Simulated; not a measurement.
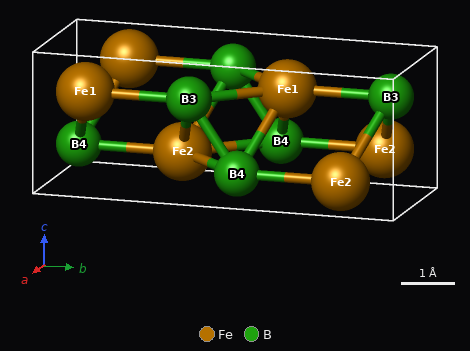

Fig. 1: The structure (ball-and-stick view of the cell 2 times as large as that of the calculation, set on its symmetry axes, seen slightly off an axis; atoms are numbered from 1 in the order of the input). Near neighbours in the crystal (not all of them lie inside the picture): Fe has 7 B at 2.04 to 2.07 Å; B has 2 B at 1.69 Å and 7 Fe at 2.04 to 2.07 Å.

**Two runs on FeB**

System: FeB (Cmcm, 4 atoms in the cell).
Method of run A: DFT PBE, scalar-relativistic, plane waves, PAW, spin-polarised.

The structure derives from a Materials Project entry. Text and figures count atoms from 1; the logs count them from 0 in places.

**The input, run A**
```yaml
crystal:
  lattice:
    - [1.381235418, -3.6059731327, 0.0]
    - [1.381235418, 3.6059731327, 0.0]
    - [0.0, 0.0, 2.7775613564]
  atoms:
    - { symbol: Fe, position: [0.85423014, 0.14576986, 0.75], spin: 4.0 }
    - { symbol: Fe, position: [0.14576986, 0.85423014, 0.25], spin: 4.0 }
    - { symbol: B, position: [0.56660974, 0.43339026, 0.75] }
    - { symbol: B, position: [0.43339026, 0.56660974, 0.25] }
basis:
  ecutwfc: 420
kpoints:
  mp_grid: { grid: [16, 16, 14] }
hamiltonian:
  xc: pbe
scf:
  occupations: { method: gaussian, width: 0.1 }
  lower_state_search: "off"
output:
  forces: true
  stress: true
  eigenvalues: true
  populations: true
magnetization:
  spin_polarized: true
```

Launched with:
```bash
dft run input.yaml --threads 1 --pin off --max-ram 2560MiB --backend cpu --events-out ev --progress --plain --runs-dir out
```

Hardware: 1 thread of Arm Neoverse V1, 24 GiB of memory available, shared host.

**Output, shortened to warnings, some set-up lines, iterations and results (run A)**
```
Basis set: ecut = 420 eV, 545 PW (Γ), exchange–correlation on 54×54×40 points (8 copies of the dense FFT grid, shifted against one another)
Symmetry: 8 space group operations
k-points: 584 of 3584
Initial density: superposition of atomic densities (chi_scale 0.1, normalization cell)
[...]
SCF iter   1: F=—  HF=-9273.711378 eV  |F-HF|=—  |Δ(HF+E_count)|=         —  Δρ=2.22e-1 (↑2.22e-1 ↓8.73e-2)  dr2=8.77e0  dr2_m=5.23e0  M=4.365 μB ∫|m|=4.780 μB  β_m=0.30  …
SCF iter   2: F=—  HF=-9272.363206 eV  |F-HF|=—  |Δ(HF+E_count)|=    1.35e0  Δρ=1.66e-1 (↑1.66e-1 ↓1.28e-1)  dr2=1.56e0  dr2_m=5.33e0  M=4.234 μB ∫|m|=4.733 μB  β_m=0.30  …
SCF iter   3: F=—  HF=-9272.646645 eV  |F-HF|=—  |Δ(HF+E_count)|=   2.83e-1  Δρ=1.25e-1 (↑1.25e-1 ↓1.14e-1)  dr2=4.98e-1  dr2_m=3.55e0  M=3.944 μB ∫|m|=4.432 μB  β_m=0.60  …
SCF iter   4: F=—  HF=-9273.626617 eV  |F-HF|=—  |Δ(HF+E_count)|=   9.80e-1  Δρ=5.86e-2 (↑5.86e-2 ↓1.74e-2)  dr2=3.41e-1  dr2_m=3.42e-1  M=2.965 μB ∫|m|=3.326 μB  β_m=0.63  …
SCF iter   5: F=—  HF=-9273.642763 eV  |F-HF|=—  |Δ(HF+E_count)|=   1.61e-2  Δρ=3.05e-2 (↑7.07e-3 ↓3.05e-2)  dr2=2.78e-1  dr2_m=5.29e-2  M=2.499 μB ∫|m|=2.815 μB  β_m=0.70  …
SCF iter   6: F=—  HF=-9273.608186 eV  |F-HF|=—  |Δ(HF+E_count)|=   3.46e-2  Δρ=5.59e-3 (↑4.28e-3 ↓5.59e-3)  dr2=1.10e-2  dr2_m=1.50e-3  M=2.341 μB ∫|m|=2.563 μB  β_m=0.81  …
SCF iter   7: F=—  HF=-9273.612408 eV  |F-HF|=—  |Δ(HF+E_count)|=   4.22e-3  Δρ=3.42e-3 (↑3.17e-3 ↓3.42e-3)  dr2=7.36e-3  dr2_m=1.41e-4  M=2.365 μB ∫|m|=2.583 μB  β_m=0.91  …
SCF iter   8: F=—  HF=-9273.611538 eV  |F-HF|=—  |Δ(HF+E_count)|=   8.69e-4  Δρ=3.23e-4 (↑3.23e-4 ↓2.83e-4)  dr2=4.04e-5  dr2_m=4.56e-6  M=2.365 μB ∫|m|=2.582 μB  β_m=0.85  …
SCF iter   9: F=—  HF=-9273.611528 eV  |F-HF|=—  |Δ(HF+E_count)|=   9.80e-6  Δρ=1.79e-4 (↑1.36e-4 ↓1.79e-4)  dr2=2.10e-5  dr2_m=3.22e-7  M=2.364 μB ∫|m|=2.580 μB  β_m=0.92  …
SCF iter  10: F=—  HF=-9273.611527 eV  |F-HF|=—  |Δ(HF+E_count)|=   1.78e-6  Δρ=2.11e-5 (↑2.06e-5 ↓2.11e-5)  dr2=4.95e-7  dr2_m=1.92e-8  M=2.364 μB ∫|m|=2.580 μB  β_m=0.93  …
SCF iter  11: F=-9273.611527 eV  HF=-9273.611527 eV  |F-HF|=1.40e-8  |Δ(HF+E_count)|=   4.72e-8  Δρ=7.45e-6 (↑4.53e-6 ↓7.45e-6)  dr2=2.56e-8  dr2_m=3.98e-9  M=2.364 μB …
SCF 1 converged in 11 iterations: F = -9273.611527 eV  dr2 = 2.56e-8
SCF converged after 11 iterations
Magnetization: 2.3638 μB (20.1819 up, 17.8181 down)
Absolute magnetization: 2.5799 μB (∫|ρ↑−ρ↓|, with the PAW one-centre terms)
Spin contamination: 0.0251 ħ² per cell (⟨S²⟩ above its minimum at these occupations)
Per-site moments (μB) at R_I (Å): [(1.1691051987398597, 0.8415857496993034), (1.1691051987398602, 0.8415857496993034), (-0.025064521137964695, 0.6965993026284277), (-0.025064521137964774, 0.6965993026284277)]
Free energy (F): -9273.611527 eV
Harris-Foulkes:  -9273.611527 eV  (|F-HF|=1.40e-8)
Internal energy: -9273.597757 eV  (E = F + TS)
E sigma→0 (E₀):  -9273.604642 eV
Entropy (-TS):   -0.013770 eV (-3.442 meV/atom)
Fermi energy:    21.791480 eV
--- Per-component energies (eV) ---
  E_band       = -267.663716
  E_kinetic    = 828.726569
  E_local      = -4176.016081  (includes V_loc(G=0)·N_el)
  E_nonlocal   = 450.948835
  E_hartree    = 1808.967389
  E_xc         = -310.562671
  E_vxc        = -394.085445  (∫ρ·V_xc dr)
  E_paw        = -2885.460271  (= ΣΔE_a)
  E_vpaw       = -595.177424  (= ΣTr[D̂ρ^β])
  E_aug_tail   = 0.001732  (compensation charges beyond the density's cutoff)
  E_ewald      = -4990.203259
  E_smearing   = -0.013770  (= −TS)
  E_closure    = -0.000000  (closes the sum)
  Σ components = -9273.611527   (vs F -9273.611527, Δ=0.00e0)
--- Forces (eV/Å), atoms counted from 1 ---
  atom   1  Fe     0.00000000    -0.56086791     0.00000000
  atom   2  Fe    -0.00000000     0.56086791    -0.00000000
  atom   3  B      0.00000000    -0.83923627     0.00000000
  atom   4  B     -0.00000000     0.83923627    -0.00000000
  max |Σ_I F_I| component: 1.11e-16 eV/Å
--- Stress (GPa, compression-positive) ---
       51.295377       0.000000      -0.000000
        0.000000      55.127559      -0.000000
       -0.000000      -0.000000      64.025088
  P = ⅓ Tr σ = 56.8160 GPa (568.160 kbar)
--- Löwdin populations: 4 sites ---
  site symbol       q [e]    m [muB]
     0     Fe     15.4168     1.2322
     1     Fe     15.4168     1.2322
     2      B      3.4909    -0.0433
     3      B      3.4909    -0.0433
  spilling = 0.004863 (of n_electrons = 38.000000)
```

The input of run B differs as follows (lines with − go, lines with + come):
```diff
-    - [1.381235418, -3.6059731327, 0.0]
-    - [1.381235418, 3.6059731327, 0.0]
-    - [0.0, 0.0, 2.7775613564]
+    - [1.4328210945, -3.7406471795, 0.0]
+    - [1.4328210945, 3.7406471795, 0.0]
+    - [0.0, 0.0, 2.8812963024]
```

Predict how the results change.

With the same functional and potentials, run B lies 162.5 meV per atom lower. The net moment of the cell goes from 2.36 to 2.85 μB. The pressure goes from 56.82 to 12.13 GPa. The largest force goes from 0.839 to 0.365 eV/Å. The volume per atom goes from 6.92 to 7.72 Å³. The number of SCF iterations is the same. The plane waves at Γ go from 545 to 621.

**Output, shortened to warnings, some set-up lines, iterations and results (run B)**
```
Basis set: ecut = 420 eV, 621 PW (Γ), exchange–correlation on 54×54×40 points (8 copies of the dense FFT grid, shifted against one another)
Symmetry: 8 space group operations
k-points: 584 of 3584
Initial density: superposition of atomic densities (chi_scale 0.1, normalization cell)
[...]
SCF iter   1: F=—  HF=-9274.211560 eV  |F-HF|=—  |Δ(HF+E_count)|=         —  Δρ=1.83e-1 (↑1.83e-1 ↓7.00e-2)  dr2=7.21e0  dr2_m=3.88e0  M=4.729 μB ∫|m|=5.180 μB  β_m=0.30  …
SCF iter   2: F=—  HF=-9273.178860 eV  |F-HF|=—  |Δ(HF+E_count)|=    1.03e0  Δρ=1.36e-1 (↑1.36e-1 ↓1.08e-1)  dr2=1.14e0  dr2_m=4.13e0  M=4.548 μB ∫|m|=5.092 μB  β_m=0.30  …
SCF iter   3: F=—  HF=-9273.437806 eV  |F-HF|=—  |Δ(HF+E_count)|=   2.59e-1  Δρ=1.06e-1 (↑1.06e-1 ↓9.86e-2)  dr2=3.51e-1  dr2_m=2.92e0  M=4.217 μB ∫|m|=4.782 μB  β_m=0.53  …
SCF iter   4: F=—  HF=-9274.270681 eV  |F-HF|=—  |Δ(HF+E_count)|=   8.33e-1  Δρ=5.26e-2 (↑5.26e-2 ↓1.31e-2)  dr2=3.88e-1  dr2_m=2.83e-1  M=3.399 μB ∫|m|=3.840 μB  β_m=0.60  …
SCF iter   5: F=—  HF=-9274.291308 eV  |F-HF|=—  |Δ(HF+E_count)|=   2.06e-2  Δρ=2.43e-2 (↑7.52e-3 ↓2.43e-2)  dr2=2.57e-1  dr2_m=2.79e-2  M=2.909 μB ∫|m|=3.304 μB  β_m=0.62  …
SCF iter   6: F=—  HF=-9274.258889 eV  |F-HF|=—  |Δ(HF+E_count)|=   3.24e-2  Δρ=4.12e-3 (↑4.12e-3 ↓3.27e-3)  dr2=1.74e-3  dr2_m=3.19e-3  M=2.892 μB ∫|m|=3.214 μB  β_m=0.78  …
SCF iter   7: F=—  HF=-9274.261878 eV  |F-HF|=—  |Δ(HF+E_count)|=   2.99e-3  Δρ=2.69e-3 (↑2.69e-3 ↓1.26e-3)  dr2=2.78e-3  dr2_m=2.22e-4  M=2.865 μB ∫|m|=3.162 μB  β_m=0.89  …
SCF iter   8: F=—  HF=-9274.261711 eV  |F-HF|=—  |Δ(HF+E_count)|=   1.67e-4  Δρ=2.15e-4 (↑1.49e-4 ↓2.15e-4)  dr2=2.23e-5  dr2_m=2.79e-6  M=2.850 μB ∫|m|=3.140 μB  β_m=0.85  …
SCF iter   9: F=—  HF=-9274.261716 eV  |F-HF|=—  |Δ(HF+E_count)|=   4.87e-6  Δρ=1.39e-4 (↑1.39e-4 ↓1.39e-4)  dr2=1.93e-5  dr2_m=3.85e-8  M=2.849 μB ∫|m|=3.138 μB  β_m=0.92  …
SCF iter  10: F=—  HF=-9274.261714 eV  |F-HF|=—  |Δ(HF+E_count)|=   1.61e-6  Δρ=1.28e-5 (↑1.28e-5 ↓1.14e-5)  dr2=1.71e-7  dr2_m=3.49e-9  M=2.850 μB ∫|m|=3.139 μB  β_m=0.96  …
SCF iter  11: F=-9274.261714 eV  HF=-9274.261714 eV  |F-HF|=3.59e-9  |Δ(HF+E_count)|=   4.50e-8  Δρ=4.44e-6 (↑2.62e-6 ↓4.44e-6)  dr2=8.71e-9  dr2_m=7.40e-10  M=2.850 μB …
SCF 1 converged in 11 iterations: F = -9274.261714 eV  dr2 = 8.71e-9
SCF converged after 11 iterations
Magnetization: 2.8498 μB (20.4249 up, 17.5751 down)
Absolute magnetization: 3.1388 μB (∫|ρ↑−ρ↓|, with the PAW one-centre terms)
Spin contamination: 0.0397 ħ² per cell (⟨S²⟩ above its minimum at these occupations)
Per-site moments (μB) at R_I (Å): [(1.4284125276423856, 0.8730168653871051), (1.4284125276423858, 0.8730168653871051), (-0.03272102906472318, 0.7226155383703552), (-0.03272102906472307, 0.7226155383703552)]
Free energy (F): -9274.261714 eV
Harris-Foulkes:  -9274.261714 eV  (|F-HF|=3.59e-9)
Internal energy: -9274.247524 eV  (E = F + TS)
E sigma→0 (E₀):  -9274.254619 eV
Entropy (-TS):   -0.014190 eV (-3.547 meV/atom)
Fermi energy:    19.280662 eV
--- Per-component energies (eV) ---
  E_band       = -354.203460
  E_kinetic    = 812.859707
  E_local      = -4439.128201  (includes V_loc(G=0)·N_el)
  E_nonlocal   = 452.396607
  E_hartree    = 1901.528039
  E_xc         = -305.750749
  E_vxc        = -387.665438  (∫ρ·V_xc dr)
  E_paw        = -2885.612791  (= ΣΔE_a)
  E_vpaw       = -595.728220  (= ΣTr[D̂ρ^β])
  E_aug_tail   = 0.001467  (compensation charges beyond the density's cutoff)
  E_ewald      = -4810.541603
  E_smearing   = -0.014190  (= −TS)
  E_closure    = 0.000000  (closes the sum)
  Σ components = -9274.261714   (vs F -9274.261714, Δ=0.00e0)
--- Forces (eV/Å), atoms counted from 1 ---
  atom   1  Fe     0.00000000    -0.36515998     0.00000000
  atom   2  Fe    -0.00000000     0.36515998    -0.00000000
  atom   3  B      0.00000000    -0.36546068     0.00000000
  atom   4  B     -0.00000000     0.36546068    -0.00000000
  max |Σ_I F_I| component: 5.55e-17 eV/Å
--- Stress (GPa, compression-positive) ---
       10.115982       0.000000      -0.000000
        0.000000      10.746878      -0.000000
       -0.000000      -0.000000      15.535333
  P = ⅓ Tr σ = 12.1327 GPa (121.327 kbar)
--- Löwdin populations: 4 sites ---
  site symbol       q [e]    m [muB]
     0     Fe     15.3648     1.4936
     1     Fe     15.3648     1.4936
     2      B      3.5400    -0.0587
     3      B      3.5400    -0.0587
  spilling = 0.005010 (of n_electrons = 38.000000)
```

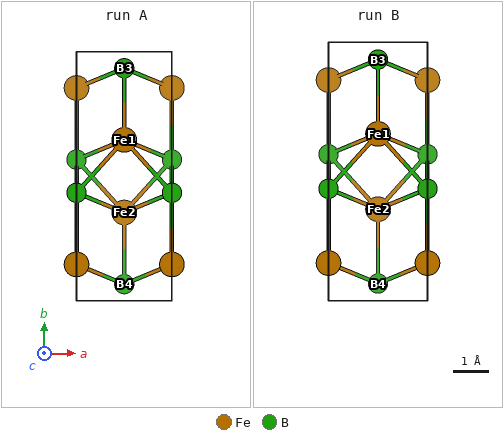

Fig. 2: The two input geometries at one scale (ball-and-stick view of the cell 2 times as large as that of the calculation, set on its symmetry axes, along the c axis). No atom moves by more than 0.005 Å relative to the cell. Cell: a 2.762 → 2.866 Å (+3.7 %), b 7.212 → 7.481 Å (+3.7 %), c 2.778 → 2.881 Å (+3.7 %). Volume +11.6 %. Among the contacts that change: Fe1–B3 2.074 → 2.152 Å, Fe1–B4 2.040 → 2.116 Å, B3–B4 1.689 → 1.752 Å.

**The two runs side by side**

```csv
quantity,run A,run B
outcome,converged,converged
free energy per atom (eV),−2318.4029,−2318.5654
"energy per atom, smearing taken to zero (eV)",−2318.4012,−2318.5637
gap on the mesh (eV),0.00,0.00
net moment of the cell (μB),2.36,2.85
absolute moment of the cell (μB),2.58,3.14
pressure (GPa),56.82,12.13
volume per atom (Å³),6.92,7.72
largest force (eV/Å),0.839,0.365
SCF iterations,11,11
irreducible k-points,584,584
plane waves at Γ,545,621
wall time (shared host),80 s,87 s
```

For run A: The cell is under a pressure of 57 GPa at this level, so it is not at its equilibrium volume. For run B: The cell is under a pressure of 12.1 GPa at this level, so it is not at its equilibrium volume.
